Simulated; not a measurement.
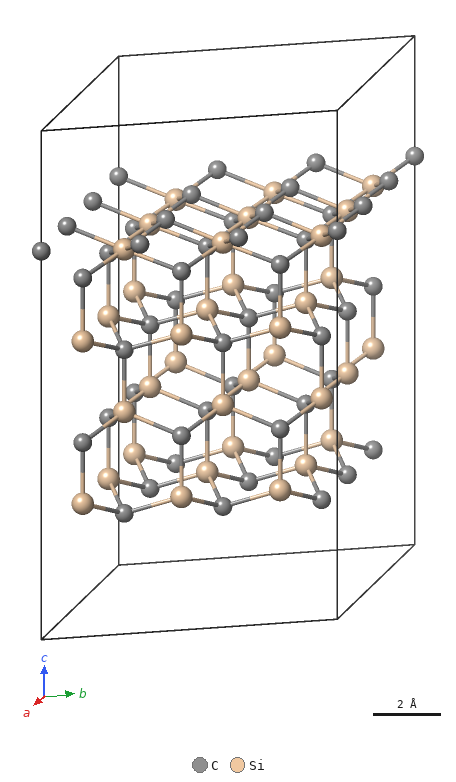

**Figure 1.** The input geometry (ball-and-stick view of the 3 × 3 repeat of the cell, with the vacuum cut short, seen slightly off an axis). An atom can appear more than once, as a periodic image.

**Geometry relaxation, with input and output: Si$_{4}$C$_{5}$ (part 1 of 3)**

The run: geometry relaxation of Si$_{4}$C$_{5}$ (slab, 9 atoms in the cell). Method and program: DFT r2SCAN, scalar-relativistic, plane waves, PAW, spin-polarised.

The structure derives from an entry of the Crystallography Open Database. The input holds or restrains some coordinates. Forces given for the steps count only the free coordinates. It belongs to a series of runs on one base structure; here: C put at a hollow Si-C site. Figures and captions count atoms from 1; the log counts them from 0 in places.

The input
```yaml
crystal:
  lattice:
    - [3.075195007, 0.0, 0.0]
    - [-1.5375975035, 2.6631969976, 0.0]
    - [0.0, 0.0, 27.199261706]
  atoms:
    - { symbol: C, position: [0.3333333333, 0.6666666667, 0.3125084824] }
    - { symbol: Si, position: [0.6666666667, 0.3333333333, 0.335560999] }
    - { symbol: C, position: [0.6666666667, 0.3333333333, 0.4053081861] }
    - { symbol: Si, position: [0.3333333333, 0.6666666667, 0.4283607026] }
    - { symbol: C, position: [0.3333333333, 0.6666666667, 0.4992708167] }
    - { symbol: Si, position: [0.6666666667, 0.3333333333, 0.5209639297] }
    - { symbol: C, position: [0.6666666667, 0.3333333333, 0.5930815403] }
    - { symbol: Si, position: [0.3333333333, 0.6666666667, 0.613795814] }
    - { symbol: C, position: [0.0, 0.0, 0.6358552363], spin: 2.0 }
basis:
  ecutwfc: 500
kpoints:
  mp_grid: { grid: [9, 9, 1] }
hamiltonian:
  xc: r2scan
scf:
  occupations: { method: gaussian, width: 0.05 }
output:
  forces: true
  eigenvalues: true
  populations: true
  write_density: true
  write_potential: true
  elf: true
  volumetric_format: npy
magnetization:
  spin_polarized: true
relax:
  adjacent_minimum: "off"
  f_tol: 0.03
  max_steps: 70
  constraints: [{ sites: [0, 1, 2, 3] }]
efield:
  axis: 3
  dipole_correction: true
  ramp_width: 0.04
```

Launched with:
```bash
dft run input.yaml --threads 2 --pin off --max-ram 5120MiB --backend cpu --events-out ev --progress --plain --runs-dir out
```

The program's output
```
Engine: dft, x86_64-unknown-linux-gnu
Pseudopotentials: kind: paw
Pseudopotential: C, paw, valence charge 4, recommended cutoff 500 eV (meta_gga), C.paw
Pseudopotential: Si, paw, valence charge 4, recommended cutoff 500 eV (meta_gga), Si.paw
Functional definition: r2SCAN
  parameter k0 = 0.174
  parameter k1 = 0.065
  parameter a1 = 4.9479
  exchange = r2scan_x(k0 = k0, k1 = k1, a1 = a1)
  correlation = r2scan_c
Crystal: 9 atoms, lattice volume = 222.758 Å³
Basis set: ecut = 500 eV, 5715 PW (Γ), exchange–correlation on 96×96×800 points (64 copies of the dense FFT grid, shifted against one another)
Bands: 28, of which v1, the nominal top of the filled ones, is band 18 counted from 1 (17 counted from 0)
Symmetry: 6 space group operations
k-points: 12 of 81 (time reversal used)
Non-local potential: C, projectors of the file, l = 0: 2, l = 1: 2, l = 2: 1
Non-local potential: Si, projectors of the file, l = 0: 2, l = 1: 2, l = 2: 2
PAW form: soft (Blöchl's): semilocal exchange-correlation on the pseudo side does not see the compensation charge
PAW frozen core: C, regenerated for the run's functional (the file was generated under x = pbe(κ = 0.804, μ = 0.2195149727645171), c = pbe(β = 0.06672455060314922))
PAW frozen core: Si, regenerated for the run's functional (the file was generated under x = pbe(κ = 0.804, μ = 0.2195149727645171), c = pbe(β = 0.06672455060314922))
PAW one-centre angular grid: C, 302 points (default); XC on 239 of its mesh's 2573 points in the sphere
PAW one-centre angular grid: Si, 302 points (default); XC on 160 Gauss nodes
Initial density: superposition of atomic densities (neutral atoms: chi_scale 0, normalization atom)
Starting moments: Σ|m| = 2 μB on 1 of 9 sites
Initial wavefunctions: pseudopotential atomic-orbital guess
Functional: x = r2scan, c = r2scan; τ floored in thin density (d = 2e-4 eV/Å³)
SCF iter   1: F=—  HF=-3810.685126 eV  |F-HF|=—  |Δ(HF+E_count)|=         —  Δρ=4.38e-2 (↑4.38e-2 ↓4.31e-2)  dr2=3.03e1  dr2_τ=5.30e-1  dr2_m=3.04e-1  M=0.953 μB ∫|m|=1.053 μB  β_m=0.30  ethr=3.10e-3  p=0.000 e·Å  D=1.60e-9 V/Å  ΔV_dip=-0.00 eV  dr2_dipole=6.54e0  V_vac-E_F(+/−)=9.42/9.42 eV  ⟨swp⟩=8.9  Hψ=4670  notcnv=0  defer=13
efield: sawtooth ramp at fractional position 0.9542 (placed from the atoms, in the widest stretch of the axis that holds none; the zero of the levels goes with the place), width 0.0400; the density the first Hamiltonian is built on has a dipole p = 0.000 e·Å; the dipole correction subtracts the counter field D = 1.60e-9 V/Å, which shifts the + side's vacuum level by -0.00 eV against the − side's; the planar-averaged density in the ramp window peaks in size at 4.1e-8 e/Å³
preconditioner: auto → LDOS  [metal: Δε(μ)=0.025 eV  Ē_g=12.956 eV  σ=0.050 eV  W_gap=0.27  n_scr=16 (ndim 8)  ℏωp=14.9 eV  f_vac=0.539  D(μ)=7.41/eV (n_scr^D=50)]
spin=Collinear: LDOS preconditioning applied to the charge; magnetization (m = ρ↑ − ρ↓) channel mixes plain (no charge-response kernel on spin).
SCF iter   2: F=—  HF=-3808.243600 eV  |F-HF|=—  |Δ(HF+E_count)|=    2.44e0  Δρ=2.92e-2 (↑2.84e-2 ↓2.92e-2)  dr2=9.44e0  dr2_τ=4.47e-2  dr2_m=2.18e-1  M=0.851 μB ∫|m|=0.986 μB  β_m=0.30  ethr=3.10e-3  p=0.012 e·Å  D=9.78e-3 V/Å  ΔV_dip=-0.27 eV  dr2_dipole=8.95e-1  V_vac-E_F(+/−)=8.64/8.91 eV  ⟨swp⟩=3.0  Hψ=1487  notcnv=0  defer=98  κ⁻¹=1.0e0(r=1)
SCF iter   3: F=—  HF=-3806.908975 eV  |F-HF|=—  |Δ(HF+E_count)|=    1.33e0  Δρ=1.63e-2 (↑1.59e-2 ↓1.63e-2)  dr2=2.11e0  dr2_τ=2.99e-2  dr2_m=1.64e-1  M=1.105 μB ∫|m|=1.174 μB  β_m=0.30  ethr=3.10e-3  p=0.039 e·Å  D=3.15e-2 V/Å  ΔV_dip=-0.86 eV  dr2_dipole=4.13e-2  V_vac-E_F(+/−)=7.37/8.22 eV  ⟨swp⟩=3.3  Hψ=1251  notcnv=0  defer=98  κ⁻¹=1.3e-2(r=2)
SCF iter   4: F=—  HF=-3806.786706 eV  |F-HF|=—  |Δ(HF+E_count)|=   1.22e-1  Δρ=1.34e-2 (↑1.34e-2 ↓9.85e-3)  dr2=3.66e-1  dr2_τ=1.05e-2  dr2_m=2.01e-1  M=1.376 μB ∫|m|=1.444 μB  β_m=0.30  ethr=3.10e-3  p=0.076 e·Å  D=6.19e-2 V/Å  ΔV_dip=-1.68 eV  dr2_dipole=4.37e-2  V_vac-E_F(+/−)=5.82/7.51 eV  ⟨swp⟩=3.4  Hψ=1454  notcnv=0  defer=99  κ⁻¹=1.2e-3(r=3)
SCF iter   5: F=—  HF=-3807.011043 eV  |F-HF|=—  |Δ(HF+E_count)|=   2.24e-1  Δρ=1.26e-2 (↑1.26e-2 ↓8.16e-3)  dr2=1.72e-1  dr2_τ=2.74e-3  dr2_m=1.88e-1  M=1.506 μB ∫|m|=1.575 μB  β_m=0.30  ethr=1.02e-3  p=0.074 e·Å  D=6.01e-2 V/Å  ΔV_dip=-1.63 eV  dr2_dipole=1.50e-3  V_vac-E_F(+/−)=5.49/7.12 eV  ⟨swp⟩=2.9  Hψ=1092  notcnv=0  defer=99  κ⁻¹=7.0e-4(r=4)
SCF iter   6: F=—  HF=-3807.168693 eV  |F-HF|=—  |Δ(HF+E_count)|=   1.58e-1  Δρ=9.86e-3 (↑9.86e-3 ↓6.23e-3)  dr2=9.43e-2  dr2_τ=1.08e-3  dr2_m=1.21e-1  M=1.506 μB ∫|m|=1.573 μB  β_m=0.30  ethr=4.78e-4  p=0.051 e·Å  D=4.17e-2 V/Å  ΔV_dip=-1.14 eV  dr2_dipole=1.07e-2  V_vac-E_F(+/−)=5.53/6.66 eV  ⟨swp⟩=3.2  Hψ=1220  notcnv=0  defer=99  κ⁻¹=6.9e-4(r=5)
SCF iter   7: F=—  HF=-3807.265901 eV  |F-HF|=—  |Δ(HF+E_count)|=   9.72e-2  Δρ=7.61e-3 (↑7.61e-3 ↓5.01e-3)  dr2=4.98e-2  dr2_τ=5.77e-4  dr2_m=7.56e-2  M=1.506 μB ∫|m|=1.574 μB  β_m=0.30  ethr=2.62e-4  p=0.042 e·Å  D=3.44e-2 V/Å  ΔV_dip=-0.94 eV  dr2_dipole=8.09e-3  V_vac-E_F(+/−)=5.44/6.38 eV  ⟨swp⟩=2.5  Hψ=1098  notcnv=0  defer=100  κ⁻¹=3.6e-4(r=6)
SCF iter   8: F=—  HF=-3807.328473 eV  |F-HF|=—  |Δ(HF+E_count)|=   6.26e-2  Δρ=5.37e-3 (↑5.37e-3 ↓4.27e-3)  dr2=2.00e-2  dr2_τ=3.17e-4  dr2_m=4.58e-2  M=1.506 μB ∫|m|=1.575 μB  β_m=1.20  ethr=1.38e-4  p=0.030 e·Å  D=2.44e-2 V/Å  ΔV_dip=-0.66 eV  dr2_dipole=6.62e-3  V_vac-E_F(+/−)=5.39/6.05 eV  ⟨swp⟩=2.8  Hψ=1128  notcnv=0  defer=100
Mixer restart at iter 8: flushing history
spin-set hold released at iteration 8 (site moments contracting): the magnetisation degrees of freedom join the quasi-Newton model from the next iteration; the mixer history was flushed
SCF iter   9: F=—  HF=-3807.440701 eV  |F-HF|=—  |Δ(HF+E_count)|=   1.12e-1  Δρ=2.23e-3 (↑1.41e-3 ↓2.23e-3)  dr2=1.69e-1  dr2_τ=1.15e-3  dr2_m=5.07e-3  M=1.507 μB ∫|m|=1.589 μB  β_m=1.20  ethr=5.55e-5  p=0.030 e·Å  D=2.41e-2 V/Å  ΔV_dip=-0.65 eV  dr2_dipole=9.66e-2  V_vac-E_F(+/−)=5.30/5.95 eV  ⟨swp⟩=3.7  Hψ=1568  notcnv=0  defer=104  κ⁻¹=1.0e0(r=1)
SCF iter  10: F=—  HF=-3807.443820 eV  |F-HF|=—  |Δ(HF+E_count)|=   3.12e-3  Δρ=1.92e-3 (↑1.06e-3 ↓1.92e-3)  dr2=1.65e-1  dr2_τ=7.16e-4  dr2_m=3.03e-3  M=1.506 μB ∫|m|=1.588 μB  β_m=1.20  ethr=5.55e-5  p=0.027 e·Å  D=2.19e-2 V/Å  ΔV_dip=-0.60 eV  dr2_dipole=9.42e-2  V_vac-E_F(+/−)=5.31/5.91 eV  ⟨swp⟩=1.3  Hψ=768  notcnv=0  defer=104  κ⁻¹=1.2e-3(r=2)
SCF iter  11: F=—  HF=-3807.443843 eV  |F-HF|=—  |Δ(HF+E_count)|=   2.30e-5  Δρ=1.58e-3 (↑5.16e-4 ↓1.58e-3)  dr2=9.86e-2  dr2_τ=2.42e-4  dr2_m=1.49e-3  M=1.506 μB ∫|m|=1.582 μB  β_m=1.20  ethr=5.55e-5  p=0.010 e·Å  D=8.25e-3 V/Å  ΔV_dip=-0.22 eV  dr2_dipole=5.27e-2  V_vac-E_F(+/−)=5.36/5.59 eV  ⟨swp⟩=2.8  Hψ=1090  notcnv=0  defer=105  κ⁻¹=3.1e-4(r=3)
SCF iter  12: F=—  HF=-3807.443243 eV  |F-HF|=—  |Δ(HF+E_count)|=   6.01e-4  Δρ=1.36e-3 (↑4.02e-4 ↓1.36e-3)  dr2=6.68e-2  dr2_τ=1.50e-4  dr2_m=9.09e-4  M=1.506 μB ∫|m|=1.582 μB  β_m=1.20  ethr=5.55e-5  p=0.005 e·Å  D=3.80e-3 V/Å  ΔV_dip=-0.10 eV  dr2_dipole=3.44e-2  V_vac-E_F(+/−)=5.39/5.49 eV  ⟨swp⟩=1.5  Hψ=749  notcnv=0  defer=105  κ⁻¹=1.6e-4(r=4)
SCF iter  13: F=—  HF=-3807.441870 eV  |F-HF|=—  |Δ(HF+E_count)|=   1.37e-3  Δρ=6.89e-4 (↑2.31e-4 ↓6.89e-4)  dr2=8.25e-3  dr2_τ=3.85e-5  dr2_m=2.54e-4  M=1.506 μB ∫|m|=1.584 μB  β_m=1.20  ethr=5.55e-5  p=-0.000 e·Å  D=-1.31e-4 V/Å  ΔV_dip=0.00 eV  dr2_dipole=3.74e-3  V_vac-E_F(+/−)=5.43/5.42 eV  ⟨swp⟩=1.8  Hψ=641  notcnv=0  defer=104  κ⁻¹=5.0e-5(r=5)
SCF iter  14: F=—  HF=-3807.441960 eV  |F-HF|=—  |Δ(HF+E_count)|=   9.02e-5  Δρ=1.76e-4 (↑1.76e-4 ↓1.70e-4)  dr2=1.39e-3  dr2_τ=3.09e-6  dr2_m=9.45e-6  M=1.506 μB ∫|m|=1.586 μB  β_m=1.20  ethr=2.29e-5  p=-0.002 e·Å  D=-1.32e-3 V/Å  ΔV_dip=0.04 eV  dr2_dipole=5.89e-4  V_vac-E_F(+/−)=5.44/5.40 eV  ⟨swp⟩=2.1  Hψ=895  notcnv=0  defer=102  κ⁻¹=3.9e-5(r=6)
SCF iter  15: F=—  HF=-3807.442026 eV  |F-HF|=—  |Δ(HF+E_count)|=   6.57e-5  Δρ=9.72e-5 (↑6.90e-5 ↓9.72e-5)  dr2=4.89e-5  dr2_τ=4.52e-7  dr2_m=3.01e-6  M=1.506 μB ∫|m|=1.586 μB  β_m=1.20  ethr=3.85e-6  p=-0.002 e·Å  D=-1.87e-3 V/Å  ΔV_dip=0.05 eV  dr2_dipole=1.46e-6  V_vac-E_F(+/−)=5.44/5.39 eV  ⟨swp⟩=2.4  Hψ=923  notcnv=0  defer=101  κ⁻¹=3.0e-5(r=7)
SCF iter  16: F=—  HF=-3807.442072 eV  |F-HF|=—  |Δ(HF+E_count)|=   4.65e-5  Δρ=7.21e-5 (↑3.90e-5 ↓7.21e-5)  dr2=2.91e-4  dr2_τ=4.72e-7  dr2_m=2.56e-6  M=1.506 μB ∫|m|=1.586 μB  β_m=1.20  ethr=6.25e-8  p=-0.002 e·Å  D=-1.48e-3 V/Å  ΔV_dip=0.04 eV  dr2_dipole=1.51e-4  V_vac-E_F(+/−)=5.43/5.39 eV  ⟨swp⟩=28.1  Hψ=9325  notcnv=0  κ⁻¹=1.3e-5(r=8)
SCF iter  17: F=—  HF=-3807.442077 eV  |F-HF|=—  |Δ(HF+E_count)|=   5.10e-6  Δρ=3.09e-5 (↑2.25e-5 ↓3.09e-5)  dr2=3.94e-5  dr2_τ=5.04e-8  dr2_m=3.12e-7  M=1.506 μB ∫|m|=1.586 μB  β_m=1.20  ethr=1.36e-7  p=-0.002 e·Å  D=-1.99e-3 V/Å  ΔV_dip=0.05 eV  dr2_dipole=1.92e-5  V_vac-E_F(+/−)=5.44/5.39 eV  ⟨swp⟩=2.6  Hψ=1023  notcnv=0  κ⁻¹=4.2e-5(r=8)
SCF iter  18: F=-3807.442075 eV  HF=-3807.442077 eV  |F-HF|=1.78e-6  |Δ(HF+E_count)|=   4.12e-7  Δρ=1.02e-5 (↑9.69e-6 ↓1.02e-5)  dr2=2.28e-6  dr2_τ=7.86e-9  dr2_m=2.61e-8  M=1.506 μB ∫|m|=1.586 μB  ethr=6.25e-8  p=-0.002 e·Å  D=-1.80e-3 V/Å  ΔV_dip=0.05 eV  dr2_dipole=1.13e-6  V_vac-E_F(+/−)=5.44/5.39 eV  ⟨swp⟩=18.8  Hψ=6763  notcnv=0
SCF 1 converged in 18 iterations: F = -3807.442075 eV  dr2 = 2.28e-6
  greatest PAW one-centre occupation: 0.747 electrons in one spin orbital (limit 2), on the C atom at site 8 (counted from 0), in its partial waves of l = 0
relax step   1: F+E_penalty+E_count = -3807.44207528 eV  Δ(F+E_penalty+E_count) = +0.000e0 eV  max|allowed force component| = 5.704e0 eV/Å  Δτ_max = 0.0000 Å  (18 SCF iters, dr2 threshold 2.25e-5 eV, accepted)
Initial density: handed on by an earlier stage of this run
Starting moments: Σ|m| = 2 μB on 1 of 9 sites; this step starts from the density that it was given
Initial wavefunctions: those handed on with the density
iter 1 solved again at ethr=7.96e-4 eV; its pass at ethr=3.10e-3 eV (dr2=2.86e-1 eV) is discarded
```

Run time: the r2SCAN relaxation behind this (9 atoms in its input) took 4.1 min of wall time on 2 threads of AMD EPYC 7R43 (Zen 3), with a peak memory of 1.1 GiB. The host was shared, so the time is rough. The program was a development build.
